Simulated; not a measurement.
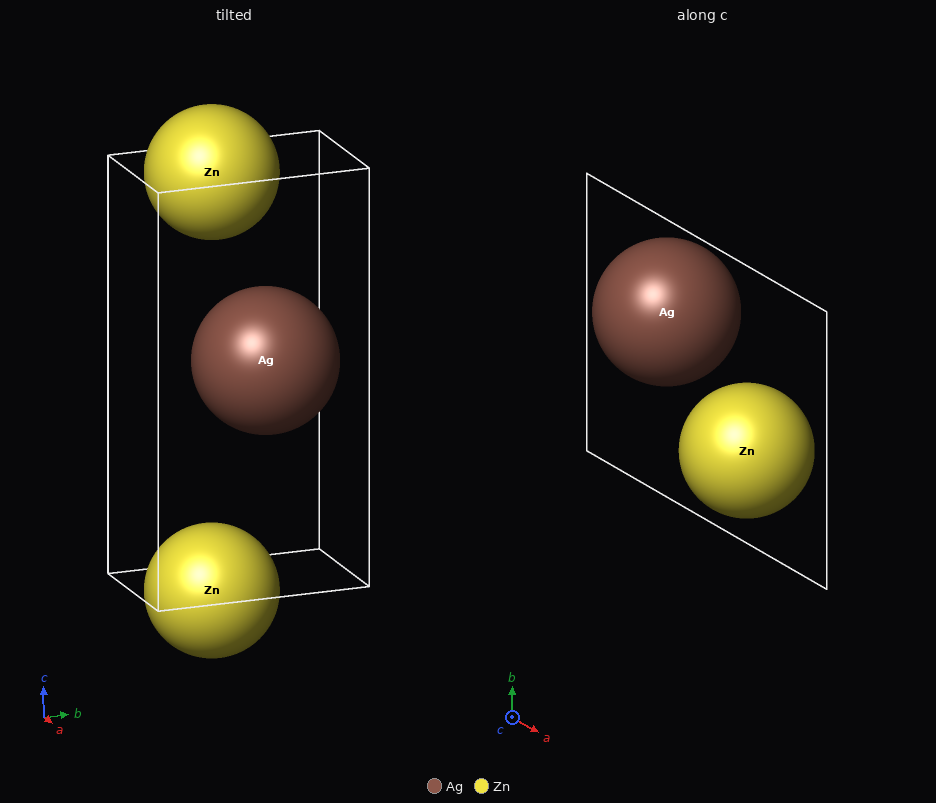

Spheres-only representation of a periodic structure, projected slightly off an axis and along the c axis. The unit cell is outlined; an atom on or near a face, edge or corner is repeated at each equivalent position.

Caption:

- The solid is ZnAg.
- Within 0.01 Å the space group is P-6m2 (No. 187), primitive hexagonal.
- With Z = 1, the cell contains 1 Zn, 1 Ag.

It goes back to a structure listed in the Materials Project. Earlier steps of the study may have refined or changed the cell and positions. It was run through an electronic-structure code as a DFT input.

Run time: the HSE06 single point behind this (2 atoms in its input) needed 22 min of wall time on 2 threads of Arm Neoverse N1. The host was shared, and the program was a development build.
